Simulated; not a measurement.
Read the following structure.

```cif
data_structure
_symmetry_space_group_name_H-M 'P 1'
_symmetry_Int_Tables_number 1
_cell_length_a 7.4120
_cell_length_b 7.4120
_cell_length_c 7.4120
_cell_angle_alpha 90.000
_cell_angle_beta 90.000
_cell_angle_gamma 90.000
_cell_volume 407.20
loop_
_atom_site_label
_atom_site_type_symbol
_atom_site_fract_x
_atom_site_fract_y
_atom_site_fract_z
_atom_site_occupancy
Hf1 Hf 0.00000 0.00000 0.00000 1
Hf2 Hf 0.25000 0.75000 0.75000 1
V1 V 0.12500 0.12500 0.62500 1
V2 V 0.62500 0.87500 0.87500 1
V3 V 0.87500 0.87500 0.62500 1
V4 V 0.37500 0.12500 0.87500 1
Hf3 Hf 0.00000 0.50000 0.50000 1
Hf4 Hf 0.25000 0.25000 0.25000 1
V5 V 0.12500 0.62500 0.12500 1
V6 V 0.62500 0.37500 0.37500 1
V7 V 0.87500 0.37500 0.12500 1
V8 V 0.37500 0.62500 0.37500 1
Hf5 Hf 0.50000 0.00000 0.50000 1
Hf6 Hf 0.75000 0.75000 0.25000 1
V9 V 0.62500 0.12500 0.12500 1
V10 V 0.12500 0.87500 0.37500 1
V11 V 0.37500 0.87500 0.12500 1
V12 V 0.87500 0.12500 0.37500 1
Hf7 Hf 0.50000 0.50000 0.00000 1
Hf8 Hf 0.75000 0.25000 0.75000 1
V13 V 0.62500 0.62500 0.62500 1
V14 V 0.12500 0.37500 0.87500 1
V15 V 0.37500 0.37500 0.62500 1
V16 V 0.87500 0.62500 0.87500 1
```

**Say what kind of structure these coordinates give.**

Its composition is HfV₂. The symmetry is that of Fd-3m (No. 227), on a face-centred cubic lattice. Its structure type: cubic Laves phase (C15, MgCu₂ type). Content of the cell: 8 Hf, 16 V (Z = 8). About every Hf there are twelve V and four Hf (3.07 Å to V, 3.21 Å to Hf). Each V atom is coordinated by six Hf and six V (3.07 Å to Hf, 2.62 Å to V). The bonds build a three-dimensional framework.

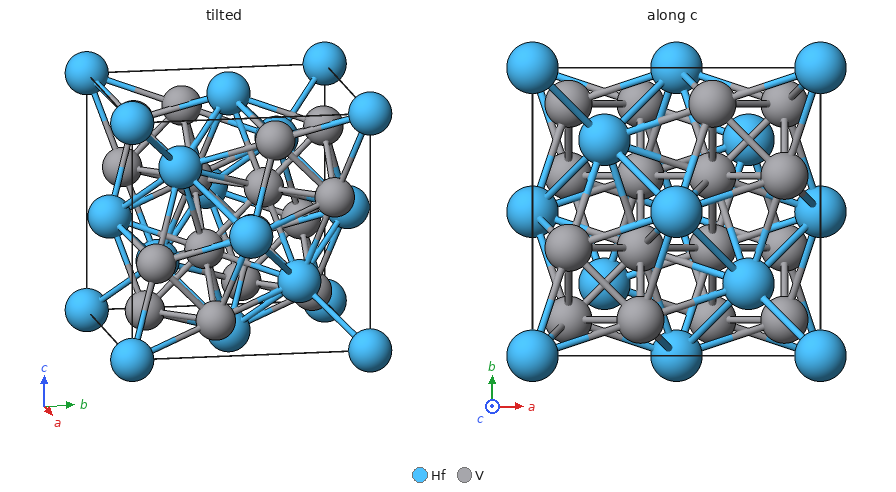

Drawn in the ball-and-stick manner and seen slightly off an axis and along the c axis. The frame is the conventional unit cell; atoms at its boundary are shown with their periodic copies. Colours: hafnium blue, vanadium grey.

Provenance: a structure as deposited in the Crystallography Open Database. Earlier steps of the study may have refined or changed the cell and positions. The program was used for an electronic-structure calculation on it.

At this level of theory the cell isn't at rest (stretched, at -5 GPa), so its distances can differ from those at equilibrium, the more so the softer the solid.

Run time: the PBE single point behind this (6 atoms in its input) took 19 s on one thread of Arm Neoverse V1. Launch command: `dft run input.yaml --threads 1 --pin off --max-ram 2560MiB --backend cpu --events-out ev --progress --plain --runs-dir out`. The host was shared with other jobs. The program was a development build.
